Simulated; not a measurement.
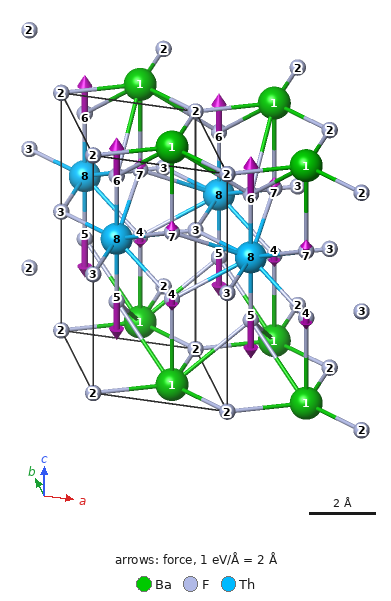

Starting geometry of crystalline BaThF₆ (built on the BaThF6-type type) (coarse preliminary run) with the computed forces as purple arrows. A ball-and-stick model of the cell of the calculation, repeated 2 × 2 × 1 with one cell outlined, seen from a free direction.

Case: volume 16.259 Å^3/atom.

Computed with DFT PBEsol, scalar-relativistic, plane waves, PAW.

Input
```yaml
crystal:
  lattice:
    - [4.2868138317, 0.0, 0.0]
    - [-2.1434069158, 3.7124896796, 0.0]
    - [0.0, 0.0, 8.1732688191]
  atoms:
    - { symbol: Ba, position: [0.6666666667, 0.3333333333, 0.0] }
    - { symbol: F, position: [0.0, 0.0, 0.0] }
    - { symbol: F, position: [0.0, 0.0, 0.5] }
    - { symbol: F, position: [0.6666666667, 0.3333333333, 0.3588908691] }
    - { symbol: F, position: [0.3333333333, 0.6666666667, 0.2356983974] }
    - { symbol: F, position: [0.3333333333, 0.6666666667, 0.7643016026] }
    - { symbol: F, position: [0.6666666667, 0.3333333333, 0.6411091309] }
    - { symbol: Th, position: [0.3333333333, 0.6666666667, 0.5] }
basis:
  ecutwfc: 420
  ecutrho_ratio: 4
kpoints:
  mp_grid: { grid: [6, 6, 4] }
hamiltonian:
  xc: pbesol
scf:
  occupations: { method: gaussian, width: 0.05 }
output:
  forces: true
  stress: true
  eigenvalues: true
relax:
  f_tol: 0.04
  max_steps: 40
  cell: { stress_tol: 0.4, fix: [volume] }
```

Run as
```bash
dft run input.yaml --threads 8 --pin off --max-ram 12288MiB --backend cpu --events-out ev --progress --plain --runs-dir out
```

What follows when this structure is relaxed?

Answer. It isn't relaxed: the largest force vector, on F atoms, is 0.66 eV/Å. The atoms end up moving mostly along the starting forces (cosine between the two patterns 0.99). After 2 accepted moves (3 points after the start) the energy has fallen by 34.3 meV per cell of the calculation. The largest force component goes from 0.66 to 0.023 eV/Å. The pressure goes from −4.54 to −6.29 GPa. The SCF was repeated once at an unchanged geometry on a basis and grid sized afresh for the cell, which shifted the energy by 0.4 meV per cell of the calculation at most. The largest moves relative to the cell, 0.057 Å, are those of F5 and F6. F5 goes along −c. Th and Ba stay in place. The drawn cell changes at constant volume: a = b 4.287 → 4.308 Å (+0.5 %), c 8.173 → 8.092 Å (−1.0 %). Among the contacts that change: Ba1–F4 2.933 → 2.880 Å, Ba1–F5 3.136 → 3.100 Å, F5–Th8 2.160 → 2.195 Å, F4–Th8 2.731 → 2.747 Å. The space group stays P-6m2 (No. 187).

The PBEsol fixed-volume relaxation behind this (8 atoms in its input) took 7 s of wall time on 8 threads of Arm Neoverse V2, with a peak memory of 0.62 GiB. The host was shared, so the time is rough. The program was a development build.
